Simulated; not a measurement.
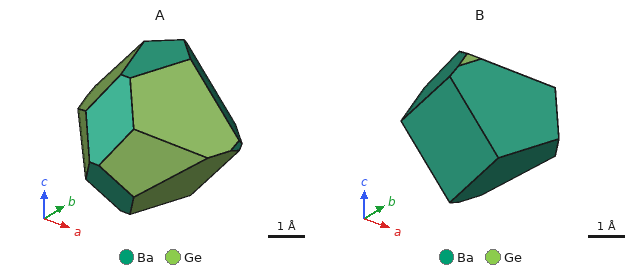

Computed Voronoi cells of the 2 sites of this structure, drawn to one scale and in one orientation; each face has the colour of the neighbour behind it.

BaGe, space group Cmcm (No. 63), a = 5.077 Å, b = 12.173 Å, c = 4.339 Å, α = 90.00°, β = 90.00°, γ = 90.00°

```tsv
site	Wyckoff	x	y	z
Ba	4c	0.0000	0.1366	0.7500
Ge	4c	0.0000	0.4355	0.7500
```

Source: coordinates from a relaxation with DFT, PBE, PAW with the program's default frozen-core files, scalar-relativistic.

Question: Which cell belongs to which site?

Answer: A is Ba (15 faces above 1 % of the solid angle, 38.4 Å³, mostly facing Ge); B is Ge (9 faces above 1 % of the solid angle, 28.6 Å³, mostly facing Ba).

Time and hardware: the run behind this (4 atoms in its input) took 79 s of wall time on one thread (processor not recorded). The program was a development build.
